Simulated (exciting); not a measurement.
**Na: 7 runs along one coordinate**

System: Na (1 atom in the cell).
Method: Kohn-Sham DFT of a periodic cell, PBEsol, all-electron LAPW+lo, shipped species files, no spin polarisation (exciting sodium).

The 7 runs differ only in the geometry, by an even scaling of the cell at fixed fractional positions. The structure derives from an entry of the Crystallography Open Database.

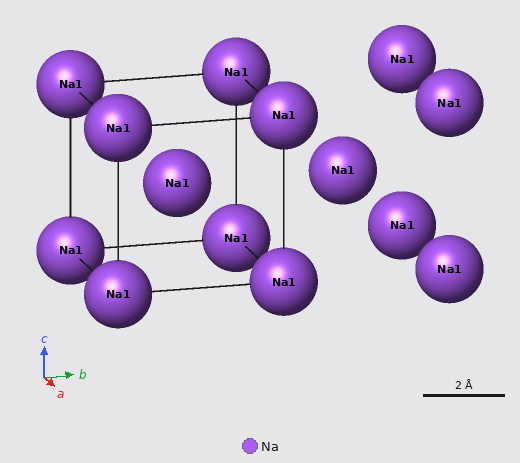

Figure 1. The structure of run 4 (spheres-only view of the cell 2 times as large as that of the calculation, set on its symmetry axes, repeated 1 × 2 × 1, seen slightly off an axis; atoms are numbered from 1 in the order of the input). An atom can appear more than once, as a periodic image.

### Input of run 4
```
<input>
  <title>Na</title>
  <structure speciespath="./" tshift="false">
    <crystal scale="1">
      <basevect>-4.045903632824 4.045903632824 4.045903632824</basevect>
      <basevect>4.045903632824 -4.045903632824 4.045903632824</basevect>
      <basevect>4.045903632824 4.045903632824 -4.045903632824</basevect>
    </crystal>
    <species speciesfile="Na.xml" rmt="2">
      <atom coord="0.000000000000 0.000000000000 0.000000000000"/>
    </species>
  </structure>
  <groundstate do="fromscratch" ngridk="9 9 9" rgkmax="7.5" gmaxvr="14" lmaxapw="10" lmaxmat="10" lmaxvr="8" xctype="GGA_PBE_SOL" stype="Fermi Dirac" swidth="0.00183747" nempty="8" ValenceRelativity="iora*" epsengy="1e-05" epspot="1e-05" maxscl="60" tforce="true" outputlevel="normal"/>
</input>
```

Command:
```bash
OMP_NUM_THREADS=1 exciting_smp
```

Lattice vectors (Å) and fractional positions of run 4:
```
  -2.141000    2.141000    2.141000
   2.141000   -2.141000    2.141000
   2.141000    2.141000   -2.141000
Na  0.000000  0.000000  0.000000
```

Run 5 has the same physical settings and fractional positions; its lattice vectors (Å) are:
```
  -2.155179    2.155179    2.155179
   2.155179   -2.155179    2.155179
   2.155179    2.155179   -2.155179
```

### Results, with one run withheld

```csv
run,volume per atom (Å³),"free energy per atom, from the lowest run given (meV)"
1,36.901,0.00
2,37.686,0.96
3,38.471,2.72
4,39.256,5.10
5,40.041,?
6,40.827,11.53
7,41.612,15.23
```

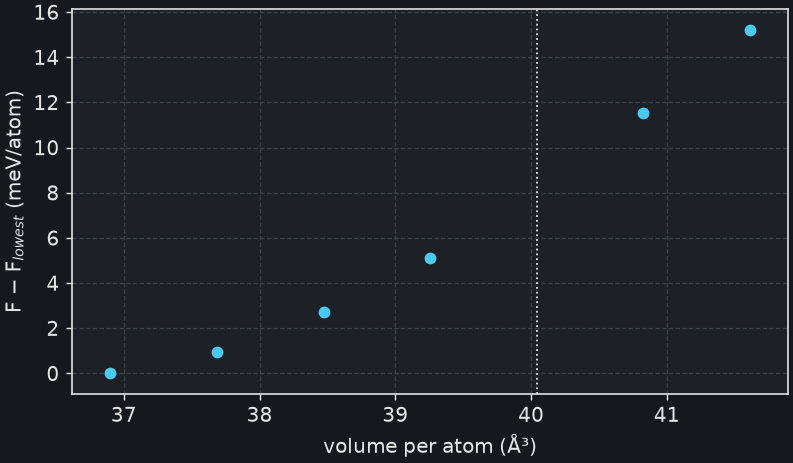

Figure 2. Free energy per atom of the runs given; the dotted line marks run 5.

Estimate the energy of run 5 from the others.

A cubic polynomial in V^(−2/3) (the Birch–Murnaghan form), fitted to the 6 runs given, misses them by at most 0.03 meV per atom. With x = V^(−2/3) − 0.08685 Å⁻², it reads F = 4.5052 − 2222.2 x + 2.4173e+05 x² + 6.4031e+06 x³ (meV per atom). At run 5 it gives 8.10 meV per atom, and the run itself gives 7.80. The fit has no minimum inside this range.

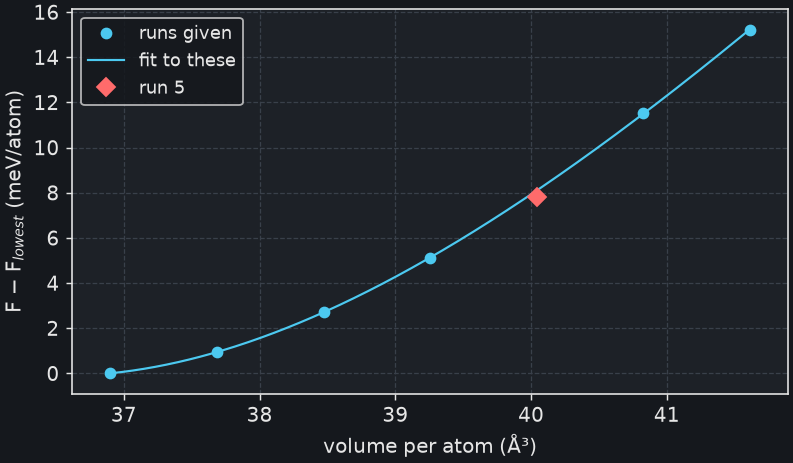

Figure 3. The fit and the withheld run.

### Some lines of the output (run 5)
```
[...]
 DOS at Fermi energy (states/Ha/cell)       :        10.36773295
 Absolute change in total energy   (target) :  0.600681E-05  ( 0.100000E-04)
 Total energy                               :      -162.04642725
 Fermi energy                               :         0.00639616
 DOS at Fermi energy (states/Ha/cell)       :        10.36772378
 Absolute change in total energy   (target) :  0.159918E-04  ( 0.100000E-04)
 Total energy                               :      -162.04641796
 DOS at Fermi energy (states/Ha/cell)       :        10.36771760
 Absolute change in total energy   (target) :  0.929252E-05  ( 0.100000E-04)
 Total energy                               :      -162.04642229
 DOS at Fermi energy (states/Ha/cell)       :        10.36771107
 Absolute change in total energy   (target) :  0.432496E-05  ( 0.100000E-04)
 Total energy                               :      -162.04642237
 DOS at Fermi energy (states/Ha/cell)       :        10.36771296
```

Wall times: PBEsol equation of state (6 runs), 20 to 35 s each; PBEsol single point, 42 s. They ran on one thread of Arm Neoverse V2. Each time covers all that its run computed. The hosts were shared, so the times are rough.
